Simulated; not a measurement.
## La$_{3}$In: an electron-density study

Space group Pm-3m.

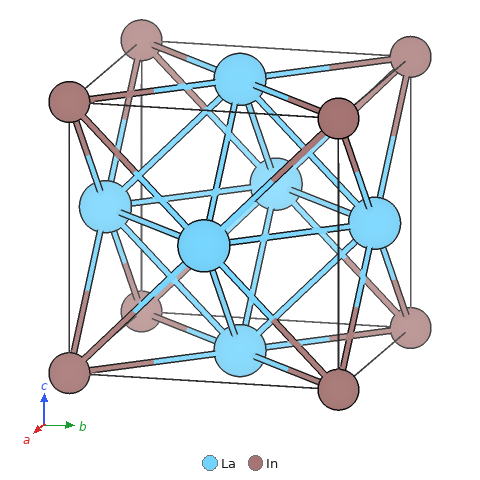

The conventional cell.

```
La In
1.0
     5.11000    0.00000    0.00000
     0.00000    5.11000    0.00000
     0.00000    0.00000    5.11000
La In
3 1
Cartesian
  0.0000 2.5550 2.5550
  2.5550 0.0000 2.5550
  2.5550 2.5550 0.0000
  0.0000 0.0000 0.0000
```

Computed with an electronic-structure code, DFT PBE, scalar-relativistic, plane waves, PAW.

Core electrons are frozen (PAW), so the maps are meaningful between the atoms, not at the nuclei.

Part 1: Bonding charge

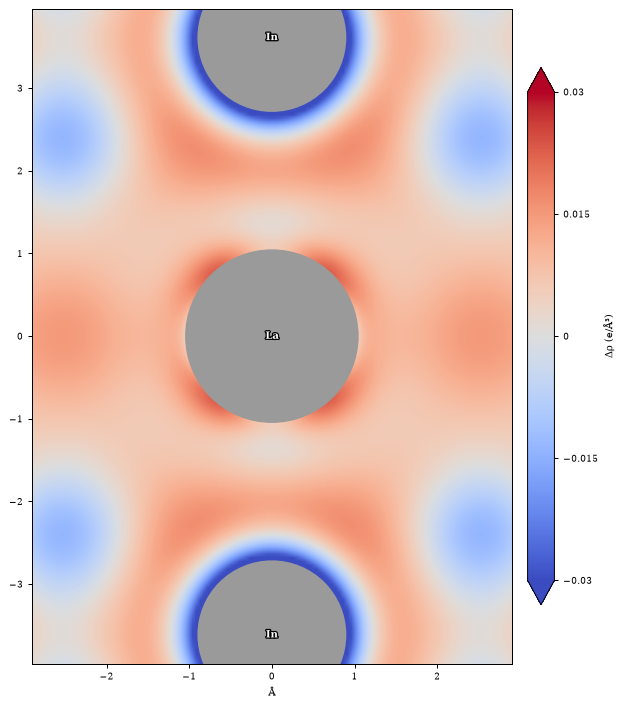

Bonding charge density, ρ(crystal) − Σ ρ(neutral atoms): a map on the (110) plane of the conventional cell, with grey discs over the atomic cores. Cores are masked to 1.0 Å (La) and 0.9 Å (In).

Describe the bonding charge.

Over the whole cell, outside the masked cores, the largest gain lies at the edge of the masked core of La, and the largest loss lies at the edge of the masked core of In.
- The rearranged charge, half the integral of |Δρ|, is about 0.17 e an atom.
- Bader charges: La +0.48 and In −1.44 e. Among metals such charges hang on how the charge between the atoms is shared out.

Part 2: States by energy

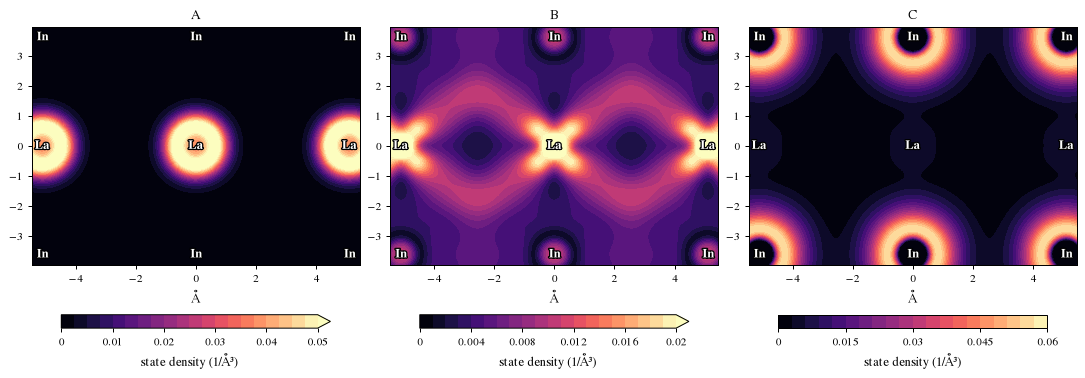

La$_{3}$In: densities of the states in three energy windows, on the (110) plane of the conventional cell.

Match the panels to the energy ranges (zero at the Fermi level): −17.6 to −15.9 eV, −5.8 to −4.6 eV and −0.25 to +0.25 eV.

Panel A: −17.6 to −15.9 eV, a separate group of bands (semicore or deep states), mainly La 5p (over 95 %).
Panel B: −0.25 to +0.25 eV, the states at the Fermi level, mainly La 5d (75 %), In 5p (10 %) and La 4f (10 %) (semilocal functionals place f levels too near the Fermi level).
Panel C: −5.8 to −4.6 eV, a separate group of bands, mainly In 5s (55 %), La 5d (25 %) and La 6s (15 %).
The characters are Löwdin shares on a minimal set of atomic orbitals.

Part 3: Change of volume

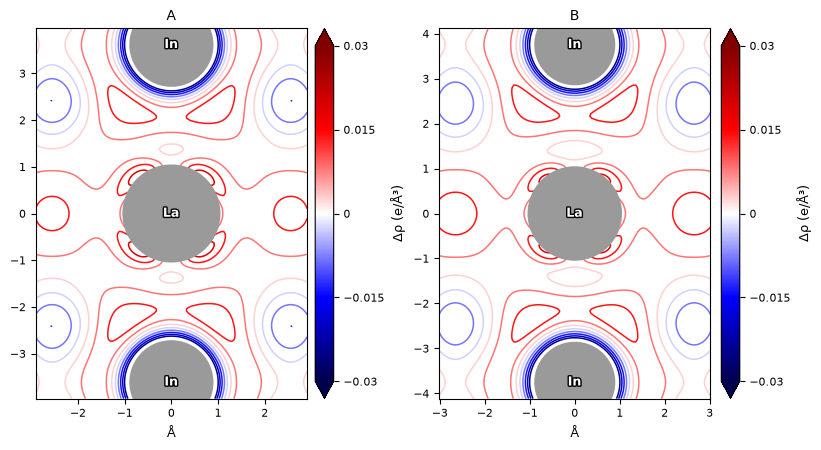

La$_{3}$In: deformation density on the (101) plane of the conventional cell at two volumes, with the same fractional coordinates and one colour scale. Grey discs cover the cores.

Which panel is the larger cell, by how much, and what changes?

B is the larger cell: B has 112 % of the volume of A.
The pressure is −0.8 GPa in A and −3.9 GPa in B.
The rearranged charge is 0.17 e an atom in A and 0.17 e in B.

Part 4: Putting it together

The two pressures give a mean stiffness −ΔP/Δln V of about 28 GPa over this range, with the atoms held at their fractional positions.

Run times: 39 s (base cell), 19 s (state densities) and 42 s (scaled cell), on 1 thread of Arm Neoverse N1, on a shared host.
